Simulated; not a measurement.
# SnS2: the cost of one run

Program: an electronic-structure code. Level of theory: DFT LDA, scalar-relativistic, plane waves, PAW. These are calculated values, not measurements.

3 further runs of the same task are left out: 1 that didn't finish, 2 set aside as unsound or not needed.

### 1 The structure to begin with

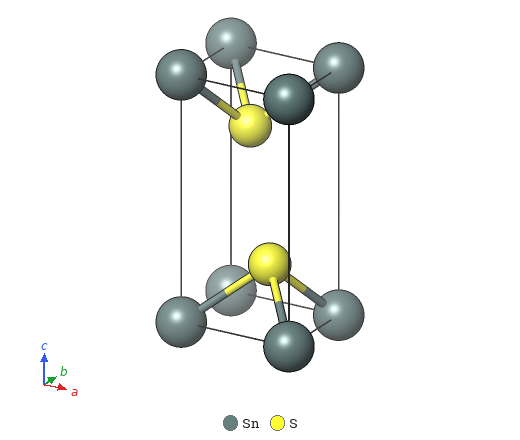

Start, viewed slightly off an axis; tin teal, sulfur yellow. Atoms on the faces are drawn again on the opposite ones.

Structure file:

```
CELL_PARAMETERS angstrom
3.63230 0.00000 0.00000
-1.81615 3.14566 0.00000
0.00000 0.00000 5.69861
ATOMIC_POSITIONS crystal
Sn 0.00000 0.00000 0.00000
S 0.66667 0.33333 0.25745
S 0.33333 0.66667 0.74255
```

This cell was relaxed beforehand with the same method: volume 21.70 Å³/atom, gap on the mesh 1.04 eV.

### 2 Relaxing at 25 GPa

What is minimised here is the enthalpy; the energy can go up as the cell is squeezed.

input.yaml reads:

```yaml
crystal:
  lattice:
    - [3.6322974529, 0.0, 0.0]
    - [-1.8161487264, 3.1456618683, 0.0]
    - [0.0, 0.0, 5.6986094082]
  atoms:
    - { symbol: Sn, position: [0.0, 0.0, 0.0] }
    - { symbol: S, position: [0.6666666667, 0.3333333333, 0.2574471909] }
    - { symbol: S, position: [0.3333333333, 0.6666666667, 0.7425528091] }
basis:
  ecutwfc: 420
kpoints:
  mp_grid: { grid: [12, 12, 6] }
hamiltonian:
  xc: lda
scf:
  occupations: { method: fixed }
output:
  forces: true
  stress: true
  eigenvalues: true
relax:
  adjacent_minimum: "off"
  f_tol: 0.001
  max_steps: 60
  cell: { stress_tol: 0.02, p_target: 25.0 }
```

The run is started by

```console
> dft run input.yaml --threads 1 --pin off --max-ram 3072MiB --backend cpu --events-out ev --progress --plain --runs-dir out
```

**Question.** How long does this run take on 1 thread of Arm Neoverse V2, shared host, and how much memory does it need?

About 59 s, with a peak of 0.38 GiB.
